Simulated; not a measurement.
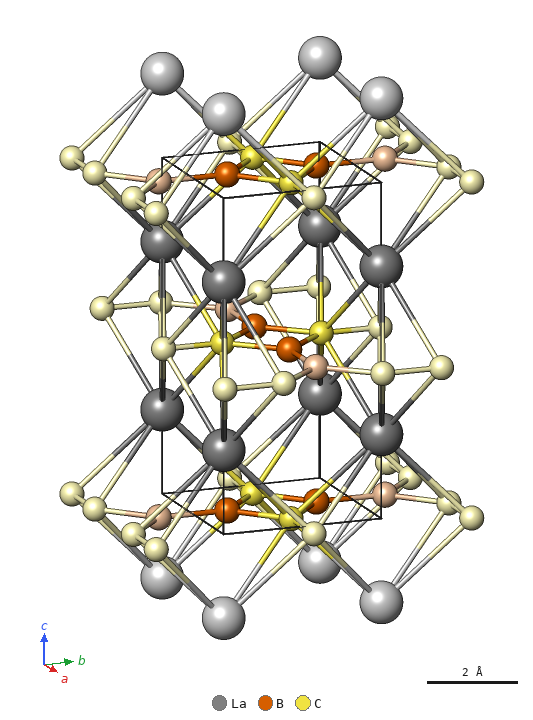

A ball-and-stick rendering, viewed slightly off an axis. The conventional unit cell is drawn as a box. The bonded neighbours beyond the faces are included, in fainter colours.

Edges and angles: a = 3.801 Å, b = 3.801 Å, c = 7.808 Å, α = 90.00°, β = 90.00°, γ = 90.00°.

What is the chemical formula?

Answer. LaB$_{2}$C$_{2}$. The cell holds 2 La, 4 B, 4 C, counting shared atoms by their share.

Space group?

Answer. P4_2/mmc (No. 131), with La on 2e, B on 4k and C on 4m.

What lies around C?

Answer. Four La, two B and one C (about 2.8 Å to La, 1.6 Å to B, 1.4 Å to C).

Source of the structure: a structure as deposited in the Crystallography Open Database. It was relaxed at fixed volume with DFT PBE, scalar-relativistic, plane waves, PAW.

At this level of theory the cell isn't at rest (compressed, at 6 GPa), so its distances can differ from those at equilibrium, the more so the softer the solid.

Cost: a run of the PBE fixed-volume relaxation behind this (10 atoms in its input) took 35 s (wall time) on 4 threads of AMD EPYC (Zen 3), with a peak memory of 0.56 GiB. The host was shared with other jobs. The program was a development build.
